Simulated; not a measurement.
Single-point calculation, with input and output: W4C (part 2 of 2)

Continued. System: W4C (slab, 5 atoms in the cell). Method: DFT PBEsol, scalar-relativistic, plane waves, PAW, PAW set soft_1, spin-polarised; cutoff 420 eV, 8×8×1 k-mesh, Gaussian smearing of 0.1 eV, collinear spins. The structure derives from an entry of the Crystallography Open Database.

Geometry of the input (Å; fractional positions):
```
3.1545  0.0000  0.0000
0.0000  3.1545  0.0000
0.0000  0.0000  21.5976
W  0.5000  0.5000  0.1852
W  0.0000  0.0000  0.2582
W  0.5000  0.5000  0.3339
W  0.0000  0.0000  0.3981
C  0.0000  0.1667  0.5152
```

```
WARN: The output density's exchange-correlation potential varies sharply where the density is thin. Do not read a vacuum level from v_tot or v_xc, or from such a field of the output density. On a cell that repeats whose density bears no net charge and no dipole along the vacuum's axis use v_es (v_loc + v_h of the components); under efield.dipole_correction with no amplitude use v_es + v_field, which holds any external_charges[].barrier, or the levels of the report's work_function block, which leave it out; under a non-zero efield.amplitude the vacuum is tilted and has no level; on a cell that repeats and bears such a dipole with no correction it is tilted too, and efield.dipole_correction with no amplitude gives each side of its ramp a level where efield: is served; in a cell that repeats whose density bears a net charge (total_charge, or a fill off its count) it is curved and has none; of a slab under crystal.periodic whose density bears no net charge use v_es, which has a level on each side, short of where the two are joined; of another it falls or rises all the way out and has none; of a slab beside external_charges read slab_vacuum_level instead, which it has where they leave it neutral. The grid or the basis barely resolves most such structure, and the values can differ between equally converged runs; as a rule a tighter scf.convergence.dr2_threshold does not remove it. Where the density itself ripples (under the LDA too) a higher basis.ecutwfc lessens it. The files hold the spikes' plane waves up to the density's cutoff. Files: v_tot_of_output_density and the like, and their columns of v_z.tsv (output.write_potential); v_xc_of_output_density and the like, and their columns of v_comp_z.tsv (output.write_potential_components). Measured: with its Gaussian average of σ = 0.25 Å subtracted twice, the exchange-correlation potential is over 0.1 eV at 133 of the grid points where the equally averaged density (valence and model cores) is under 1e-3 e/Å³, and 0.337 eV at the most among them, at an averaged density of 2.3e-8 e/Å³. The input density's (outcome.potential() and, of a run that writes arrays, v_tot and v_xc) is over 0.1 eV, so measured, at 13 points of its own thin density, 0.177 eV at the most. See output.write_potential in the manual, Limitations
SCF converged after 16 iterations
Magnetization: 1.2697 μB (30.6348 up, 29.3652 down)
Absolute magnetization: 1.5872 μB (∫|ρ↑−ρ↓|, with the PAW one-centre terms)
Spin contamination: 0.1710 ħ² per cell (⟨S²⟩ above its minimum at these occupations)
Per-site moments (μB) at R_I (Å): [(0.11515400671632693, 1.1269117505085213), (-0.005692370184943929, 1.1269117505085213), (0.0543300479212158, 1.0831797964519079), (-0.09019513336158173, 1.0659210048158634), (0.8874511718228302, 1.0659210048158634)]
Free energy (F): -41265.777478 eV
Harris-Foulkes:  -41265.777478 eV  (|F-HF|=9.88e-9)
Internal energy: -41265.747915 eV  (E = F + TS)
E sigma→0 (E₀):  -41265.762696 eV
Entropy (-TS):   -0.029563 eV (-5.913 meV/atom)
Fermi energy:    3.317132 eV
Dipole field:    D = -0.094501 V/Å  (p = -0.112241 e·Å, saw-weighted, corrected)
Work function:   Φ+ = 6.2966 eV   Φ− = 4.2556 eV
Levels:          The Fermi level and band energies are counted from a zero that moves with the ramp; work functions are not
--- Per-component energies (eV) ---
  E_band       = -1381.106870
  E_kinetic    = 1748.312948
  E_local      = -55552.021709  (includes V_loc(G=0)·N_el)
  E_nonlocal   = -62.161855
  E_hartree    = 27059.875377
  E_xc         = -1097.992750
  E_vxc        = -965.960276  (∫ρ·V_xc dr)
  E_paw        = -33899.448685  (= ΣΔE_a)
  E_vpaw       = -663.956423  (= ΣTr[D̂ρ^β])
  E_aug_tail   = 0.000614  (compensation charges beyond the density's cutoff)
  E_efield     = 0.005303  (sawtooth field / dipole correction)
  E_vefield    = -5.083080  (∫n·V_field dr)
  E_ewald      = 20536.774312
  E_core_change = 0.908531  (= ΣΔE_core)
  E_smearing   = -0.029563  (= −TS)
  E_closure    = -0.000000  (closes the sum)
  Σ components = -41265.777478   (vs F -41265.777478, Δ=0.00e0)
--- Forces (eV/Å), atoms counted from 1 ---
  atom   1  W      0.00000000    -0.01799273     2.08124329
  atom   2  W      0.00000000     0.06391154    -2.17258331
  atom   3  W      0.00000000    -0.14163774    -0.73949321
  atom   4  W      0.00000000     0.43235757     3.84240911
  atom   5  C      0.00000000    -0.33663519    -3.01155279
  max |Σ_I F_I| component: 2.31e-5 eV/Å
--- Band table (eV; the first three rows and the last of 50) ---
  k-point 0 ↑: bands = ["-70.4556", "-70.3722", "-70.3079", "-70.1526", "-34.9357", "-34.8630", "-34.8599", "-34.8079", "-34.6188", "-34.6172", "-34.5470", "-34.2417", "-34.2406", "-34.1254", "-33.9675", "-33.9663", "-6.3477", "-4.9917", "-2.5878", "-1.8801", "-1.3763", "-0.5072", "-0.1953", "1.4847", "2.5187", "2.5189", "2.6362", "2.6651", "3.0427", "3.1258", "3.1632", "4.1740", "4.2229", "4.3251", "4.7576", "4.9114", "5.1066", "6.2820"]
  k-point 1 ↑: bands = ["-70.4486", "-70.3659", "-70.3088", "-70.1596", "-35.0009", "-34.9014", "-34.8258", "-34.8062", "-34.7089", "-34.5993", "-34.4228", "-34.3168", "-34.2524", "-34.0844", "-33.9975", "-33.9862", "-6.2314", "-4.6637", "-2.3868", "-1.6454", "-1.1443", "-0.5907", "0.1082", "1.4684", "1.9450", "2.0591", "2.3090", "2.7526", "3.2324", "3.3270", "3.4034", "3.6150", "4.1127", "4.5464", "4.7703", "5.1205", "5.4301", "5.9259"]
  k-point 2 ↑: bands = ["-70.4303", "-70.3524", "-70.3076", "-70.1799", "-35.1118", "-35.0372", "-34.8163", "-34.7621", "-34.7295", "-34.5492", "-34.3871", "-34.3274", "-34.2877", "-34.0883", "-34.0867", "-33.9857", "-5.9413", "-3.7781", "-2.0603", "-1.1896", "-0.8953", "-0.4623", "1.1977", "1.2162", "1.4288", "1.5451", "2.1500", "2.5835", "2.6797", "3.1270", "3.2859", "3.8129", "4.1442", "4.5907", "4.5966", "5.1180", "5.7517", "5.8120"]
  k-point 24 ↓: bands = ["-70.3479", "-70.3313", "-70.3033", "-70.1991", "-35.2489", "-35.2438", "-34.8932", "-34.8896", "-34.6540", "-34.6496", "-34.4641", "-34.4507", "-34.3393", "-34.3351", "-34.0052", "-33.9992", "-3.2897", "-1.6440", "-1.6379", "0.1708", "0.1736", "0.5757", "0.6306", "0.9044", "0.9128", "2.0183", "2.0242", "3.3456", "3.5299", "4.1933", "5.3370", "5.4254", "5.4267", "6.1017", "6.2261", "6.3980", "6.6008", "6.8465"]
--- Löwdin populations: 5 sites ---
  site symbol       q [e]    m [muB]
     0      W     13.9533     0.1803
     1      W     13.7836    -0.0155
     2      W     13.8378     0.0832
     3      W     13.7437    -0.1579
     4      C      4.1929     1.1663
  spilling = 0.008146 (of n_electrons = 60.000000)
```

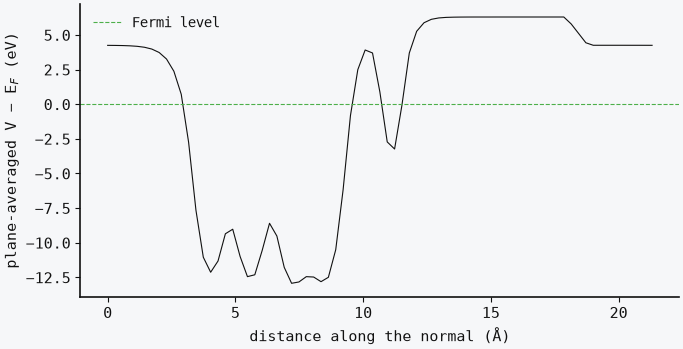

**Figure 1.** Plane average of the electrostatic potential energy of an electron across the cell, from the Fermi level. The vacuum level lies 6.30 eV above the Fermi level on the upper side and 4.26 eV on the lower.

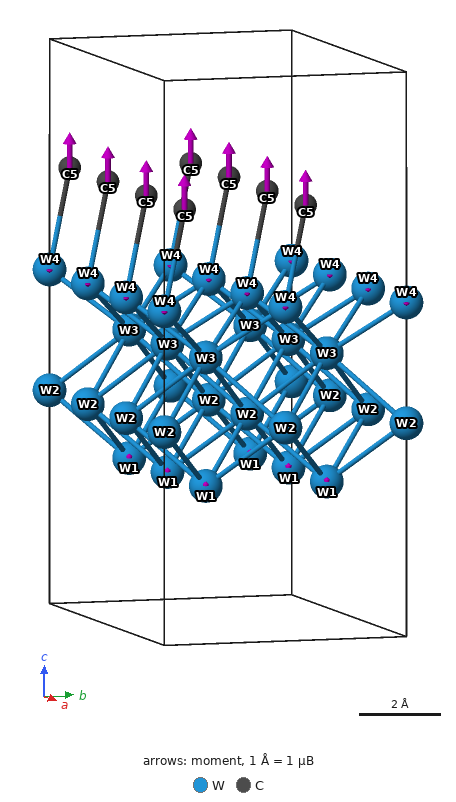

**Figure 2.** Magnetic moments of the sites as pink arrows (ball-and-stick view of the 3 × 2 repeat of the cell, with the vacuum cut short, seen slightly off an axis; atoms are numbered from 1 in the order of the input); small moments hardly show. The run is collinear, so the axis drawn is arbitrary. Site moments: C5 (0.89 μB); W1 (0.12 μB); W4 (−0.09 μB); W3 (0.05 μB). They are counted near the atoms and needn't add up to the moment of the cell.

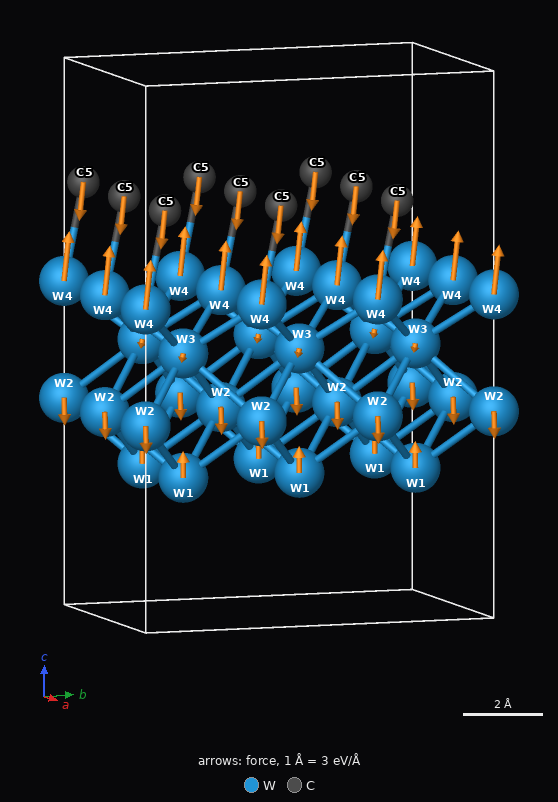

**Figure 3.** Forces on the atoms as orange arrows (ball-and-stick view of the 2 × 3 repeat of the cell, with the vacuum cut short, seen slightly off an axis; atoms are numbered from 1 in the order of the input). The largest act on W4 (3.87 eV/Å); C5 (3.03 eV/Å); W2 (2.17 eV/Å); W1 (2.08 eV/Å). The geometry is not a stationary point of this energy.

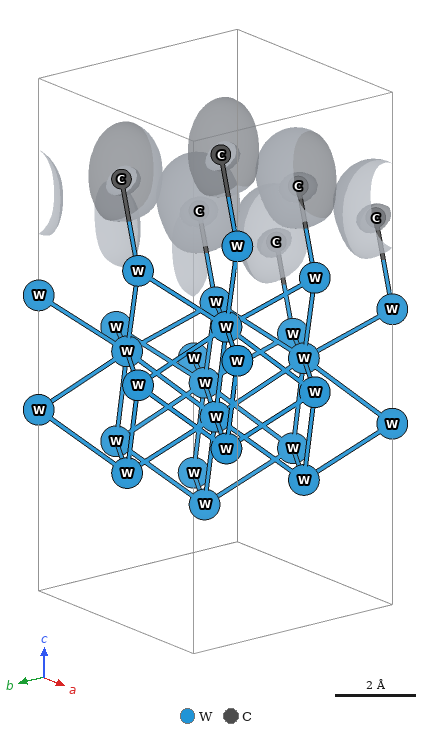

**Figure 4.** Isosurface of the ELF at 0.7 (grey), seen at an oblique angle. Only the valence region is drawn (cores and ρ < 0.01 e/Å³ removed). Sticks mark near contacts. Values along some short contacts: W–C (2.58 Å): the ELF is about 0.30 at the midpoint. W–W (2.63 Å): the ELF is about 0.40 at the midpoint; no localised pair between them. The fields are those of the smooth PAW valence density.

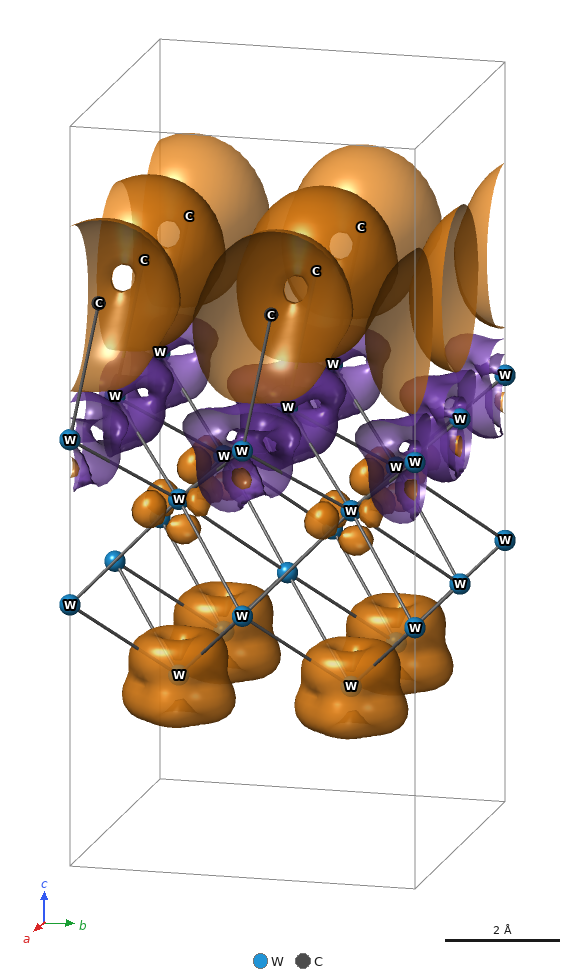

**Figure 5.** Isosurfaces of the spin density at +0.015 (orange) and −0.015 e/Å³ (purple), seen slightly off an axis. Sticks mark near contacts. The largest spin moments sit on C: +0.9 μB in one cell of 5 atoms: a single local moment. The cell of the calculation (5 atoms) carries 1.3 μB net.

Results in brief:

- outcome: converged
- electrons treated: 60
- free energy: −41265.7775 eV
- work function, top face: 6.30 eV
- work function, bottom face: 4.26 eV
- Fermi energy: 3.317 eV
- gap on the k-point mesh: none (metallic)
- net moment of the cell: 1.27 μB
- integrated absolute moment: 1.59 μB
- work function (upper face): 6.30 eV
- largest force (length of the vector): 3.867 eV/Å
- hardware: 1 thread of Arm Neoverse V1, 24 GiB of memory available, shared host
- wall time: 84 s
- peak memory: 0.57 GiB

Warnings of the run: the PAW datasets were made with another functional; the exchange-correlation potential is rough where the density is thin. Spin–orbit coupling is left out, which matters for W.
